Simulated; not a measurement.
The input:

```
crystal:
  lattice:
    - [2.8679135959, 0.0, 0.0]
    - [0.0, 4.0558423031, 0.0]
    - [0.0, 0.0, 24.1697839898]
  atoms:
    - { symbol: Ti, position: [0.5, 0.5, 0.3516787739] }
    - { symbol: Ti, position: [0.0, 0.0, 0.4110072644] }
    - { symbol: Ti, position: [0.5, 0.5, 0.4703357548] }
    - { symbol: Ti, position: [0.0, 0.0, 0.5296642452] }
    - { symbol: Ti, position: [0.5, 0.5, 0.5889927356] }
    - { symbol: Ti, position: [0.0, 0.0, 0.6483212261] }
basis:
  ecutwfc: 420
kpoints:
  mp_grid: { grid: [10, 7, 1] }
hamiltonian:
  xc: pbesol
scf:
  occupations: { method: gaussian, width: 0.1 }
output:
  forces: true
  eigenvalues: true
relax:
  adjacent_minimum: "off"
  f_tol: 0.03
  max_steps: 70
  constraints: [{ sites: [0, 1, 2] }]
efield:
  axis: 3
  dipole_correction: true
  ramp_width: 0.04
```

Command:
```bash
dft run input.yaml --threads 2 --pin off --max-ram 5120MiB --backend cpu --events-out ev --progress --plain --runs-dir out
```

What does the potential across the slab give for the work function?

The work function is 3.34 eV on the top face and 3.30 eV on the bottom face. The two vacuum levels nearly agree, so the slab has next to no dipole along its normal. The outermost atoms are 7.0 Å apart, which leaves 17.1 Å of vacuum in a cell 24.2 Å high.

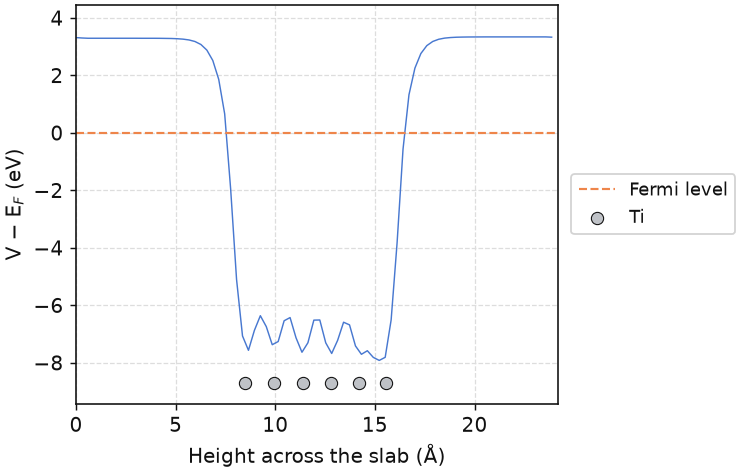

Plane-averaged electrostatic potential energy of an electron across the slab; circles at the bottom mark the heights of the atoms (positions after relaxation).

Time and hardware: a run of the PBEsol relaxation behind this (6 atoms in its input) took 81 s of wall time on 2 threads of Intel Xeon Platinum 8259CL (Skylake/Cascade Lake), with a peak memory of 0.66 GiB. The host was shared, and the program was a development build.
